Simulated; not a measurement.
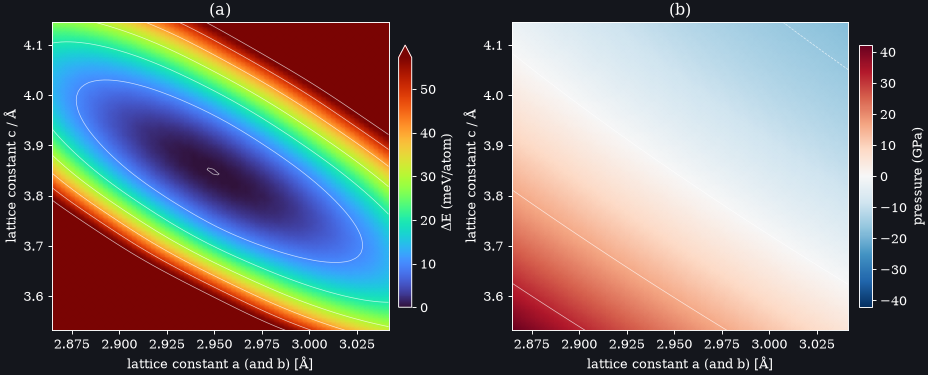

HgPt (P4/mmm, No. 123; 2 atoms in the cell). 
- The energy is mapped over the lattice constants a and c of the conventional cell.
- First axis: lattice constant a (and b). Second axis: lattice constant c.
- Nothing is relaxed (symmetry fixes all fractional coordinates).
- Grid: 7 × 7 points.
- Points are written as (first, second).
- Energies: meV/atom, counted from the lowest grid point.
- Theory: DFT LDA, scalar-relativistic, plane waves, PAW. Settings: cutoff 420 eV, k-mesh 16×16×12 in the order of the run's cell vectors, gaussian smearing 0.15 eV, no spin polarisation.

Panel (a) is the energy and panel (b) the computed pressure on the same grid.

Drawn: a smooth colour map with a few white contour lines, one colour for all values above the top of the scale. Between grid points the surface is interpolated.

### How does the pressure vary over the map, and what is it at the lowest grid point?

It runs from −18 GPa at (3.042 Å, 4.146 Å) to 42 GPa at (2.864 Å, 3.531 Å). At the lowest grid point, (2.953 Å, 3.839 Å), it is 0 GPa.

```
lattice constant c ↓, lattice constant a (and b) →  2.864  2.894  2.924  2.953  2.983  3.012  3.042
                                             4.146     −3     −6     −9    −12    −14    −16    −18
                                             4.043      2     −2     −6     −9    −11    −14    −16
                                             3.941      7      3     −1     −5     −8    −11    −13
                                             3.839     14      9      4      0     −4     −7    −10
                                             3.736     22     16     11      6      1     −2     −6
                                             3.634     31     24     18     13      8      3     −1
                                             3.531     42     34     27     21     15     10      5
```

Timing: the run behind this (2 atoms in its input) took 7.7 min (wall time) on one thread of Arm Neoverse V2. Launch command: `dft run input.yaml --threads 1 --pin off --max-ram 2048MiB --backend cpu --events-out ev --progress --plain --runs-dir out`. The host was shared, and the program was a development build.
